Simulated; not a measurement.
**Energy of WS$_{2}$ along a shift of atoms along one path**

System: WS$_{2}$ (P3m1, 3 atoms in the cell).
Method: DFT PBEsol, scalar-relativistic, plane waves, PAW, no spin polarisation.

The 7 runs differ only in the geometry, by a shift of atoms along one path in a fixed cell. The shift s is measured from run 4: S2 moves along the Cartesian direction (0.00, 0.00, 1.00), and S3 with it in fixed proportion. The structure derives from a Materials Project entry.

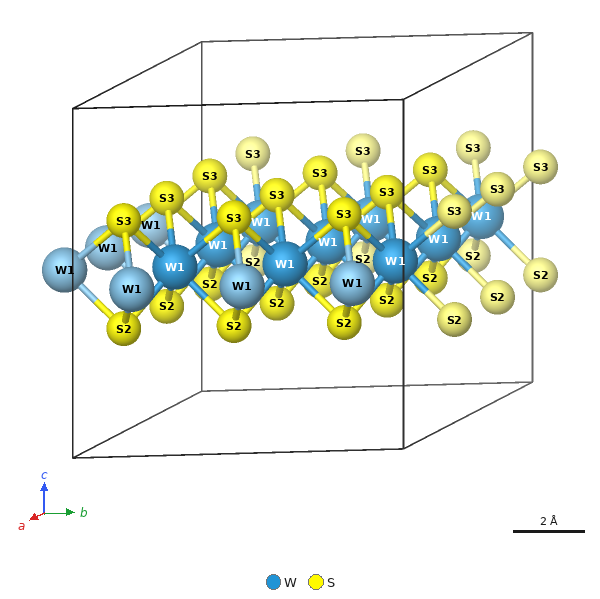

Figure 1. The structure of run 4 (ball-and-stick view of the 3 × 3 repeat of the cell, with the vacuum cut short, seen slightly off an axis; neighbours outside the cell are drawn fainter; atoms are numbered from 1 in the order of the input).

## Input of run 4
```yaml
crystal:
  lattice:
    - [3.1457762098, 0.0, 0.0]
    - [-1.5728881049, 2.7243221123, 0.0]
    - [0.0, 0.0, 16.9534209708]
  atoms:
    - { symbol: W, position: [0.3333333333, 0.6666666667, 0.0] }
    - { symbol: S, position: [0.6666666667, 0.3333333333, 0.9090507766] }
    - { symbol: S, position: [0.6666666667, 0.3333333333, 0.0938984806] }
basis:
  ecutwfc: 420
kpoints:
  mp_grid: { grid: [12, 12, 2] }
hamiltonian:
  xc: pbesol
scf:
  occupations: { method: gaussian, width: 0.05 }
output:
  forces: true
  stress: true
  eigenvalues: true
```

Command:
```bash
dft run input.yaml --threads 1 --pin off --max-ram 2560MiB --backend cpu --events-out ev --progress --plain --runs-dir out
```

Run 3 differs from it as follows:
```diff
-    - { symbol: S, position: [0.6666666667, 0.3333333333, 0.9090507766] }
-    - { symbol: S, position: [0.6666666667, 0.3333333333, 0.0938984806] }
+    - { symbol: S, position: [0.6666666667, 0.3333333333, 0.9083134623] }
+    - { symbol: S, position: [0.6666666667, 0.3333333333, 0.0931611663] }
```

## Results, with one run withheld

| run | shift s of S2 (Å) | free energy per atom, from the lowest run given (meV) | pressure (GPa) | gap on the mesh (eV) | force along the path (eV/Å) |
| --- | --- | --- | --- | --- | --- |
| 1 | −0.1250 | 52.17 | 0.37 | 1.85 | 3.328 |
| 2 | −0.0750 | 10.46 | 0.09 | 1.94 | 1.672 |
| 3 | −0.0125 | ? | ? | ? | ? |
| 4 | 0.0000 | 0.00 | 0.02 | 1.94 | −0.837 |
| 5 | 0.0375 | 18.29 | 0.14 | 1.94 | −2.089 |
| 6 | 0.0500 | 27.86 | 0.21 | 1.94 | −2.504 |
| 7 | 0.0625 | 39.16 | 0.28 | 1.90 | −2.917 |

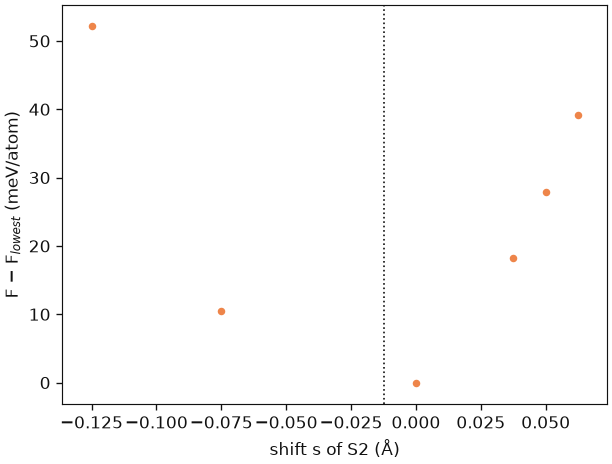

Figure 2. Free energy per atom of the runs given; the dotted line marks run 3.

Fit the runs given and predict run 3.

A cubic polynomial in the coordinate, fitted to the 6 runs given, misses them by at most 0.01 meV per atom. With x = s + 0.0083, it reads F = −1.9143 + 185.77 x + 5568.7 x² + 47.108 x³ (meV per atom). At run 3 it gives −2.60 meV per atom, and the run itself gives −2.62. The slope of the fit gives a force −dF/ds of −0.417 eV/Å along the path (summed over the atoms that move), and the printed forces give −0.419 eV/Å. The fit has its minimum at s = −0.0250 Å. The gap on the mesh lies between 1.85 eV (run 1) and 1.94 eV (run 3); run 3 has 1.94 eV. These are gaps of this functional on this mesh, which can miss the band edges; they aren't the measured gap.

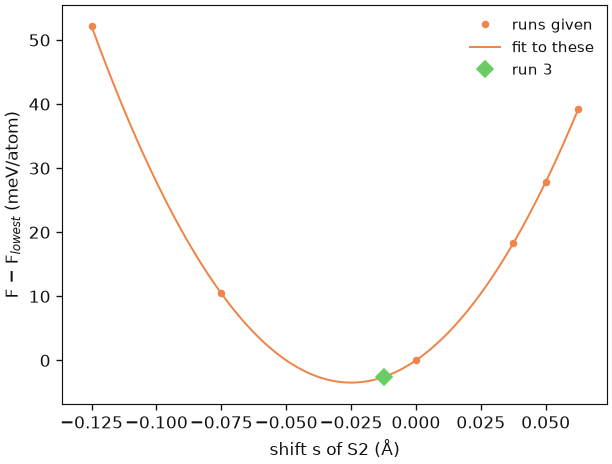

Figure 3. The fit and the withheld run.

## Output, shortened to warnings, some set-up lines, iterations and results (run 3)
```
Basis set: ecut = 420 eV, 2841 PW (Γ), exchange–correlation on 48×48×240 points (8 copies of the dense FFT grid, shifted against one another)
Symmetry: 6 space group operations
k-points: 38 of 288 (time reversal used)
Initial density: superposition of atomic densities (neutral atoms: chi_scale 0, normalization atom), corrected by the library's trained network
[...]
SCF iter   1: F=—  HF=-12029.062505 eV  |F-HF|=—  |Δ(HF+E_count)|=         —  Δρ=5.78e-3  dr2=1.16e-1  ethr=1.77e-3  ⟨swp⟩=9.2  Hψ=4642  notcnv=0
SCF iter   2: F=—  HF=-12029.112943 eV  |F-HF|=—  |Δ(HF+E_count)|=   5.04e-2  Δρ=8.46e-3  dr2=4.00e-1  ethr=4.46e-4  ⟨swp⟩=3.8  Hψ=1669  notcnv=0  recentre
SCF iter   3: F=—  HF=-12029.048762 eV  |F-HF|=—  |Δ(HF+E_count)|=   6.42e-2  Δρ=2.05e-3  dr2=4.58e-3  ethr=4.46e-4  ⟨swp⟩=3.0  Hψ=1202  notcnv=0
SCF iter   4: F=—  HF=-12029.053075 eV  |F-HF|=—  |Δ(HF+E_count)|=   4.31e-3  Δρ=1.03e-3  dr2=1.15e-2  ethr=1.76e-5  ⟨swp⟩=2.1  Hψ=1287  notcnv=0
SCF iter   5: F=—  HF=-12029.051992 eV  |F-HF|=—  |Δ(HF+E_count)|=   1.08e-3  Δρ=3.53e-4  dr2=3.69e-4  ethr=1.76e-5  ⟨swp⟩=2.1  Hψ=809  notcnv=0
SCF iter   6: F=—  HF=-12029.052038 eV  |F-HF|=—  |Δ(HF+E_count)|=   4.62e-5  Δρ=1.17e-4  dr2=9.22e-6  ethr=1.42e-6  ⟨swp⟩=2.2  Hψ=879  notcnv=0
SCF iter   7: F=—  HF=-12029.052017 eV  |F-HF|=—  |Δ(HF+E_count)|=   2.17e-5  Δρ=1.90e-5  dr2=4.99e-7  ethr=3.55e-8  ⟨swp⟩=2.9  Hψ=1330  notcnv=0
SCF iter   8: F=-12029.052017 eV  HF=-12029.052017 eV  |F-HF|=2.75e-8  |Δ(HF+E_count)|=   1.45e-8  Δρ=6.83e-6  dr2=4.89e-8  ethr=3.85e-10  ⟨swp⟩=9.1  Hψ=3828  notcnv=0
SCF 1 converged in 8 iterations: F = -12029.052017 eV  dr2 = 4.89e-8
SCF converged after 8 iterations
Free energy (F): -12029.052017 eV
Harris-Foulkes:  -12029.052017 eV  (|F-HF|=2.75e-8)
Internal energy: -12029.052017 eV  (E = F + TS)
E sigma→0 (E₀):  -12029.052017 eV
Fermi energy:    1.352689 eV
--- Per-component energies (eV) ---
  E_band       = -463.973561
  E_kinetic    = 666.958109
  E_local      = -12643.457425  (includes V_loc(G=0)·N_el)
  E_nonlocal   = 60.300268
  E_hartree    = 6002.254691
  E_xc         = -458.640917
  E_vxc        = -414.866839  (∫ρ·V_xc dr)
  E_paw        = -9604.534561  (= ΣΔE_a)
  E_vpaw       = -137.422482  (= ΣTr[D̂ρ^β])
  E_aug_tail   = -0.000065  (compensation charges beyond the density's cutoff)
  E_ewald      = 3947.722193
  E_core_change = 0.345691  (= ΣΔE_core)
  E_smearing   = -0.000000  (= −TS)
  E_closure    = -0.000000  (closes the sum)
  Σ components = -12029.052017   (vs F -12029.052017, Δ=0.00e0)
--- Forces (eV/Å), atoms counted from 1 ---
  atom   1  W      0.00000000     0.00000000     0.41868936
  atom   2  S     -0.00000000    -0.00000000    -0.21022938
  atom   3  S     -0.00000000    -0.00000000    -0.20845838
  max |Σ_I F_I| component: 1.60e-6 eV/Å
--- Stress (GPa, compression-positive) ---
        0.001320      -0.000000      -0.000000
       -0.000000       0.001320       0.000000
       -0.000000       0.000000      -0.002724
  P = ⅓ Tr σ = -0.0000 GPa (-0.000 kbar)
```

Notes: Spin–orbit coupling is left out, which matters for W.

Time and hardware: 7 timed runs behind this (PBEsol single point; inputs of 3 atoms) needed 6.3 to 6.7 s of wall time each (median 6.5 s), on one thread of Arm Neoverse V2. The hosts were shared, so the times are rough. The program was a development build.
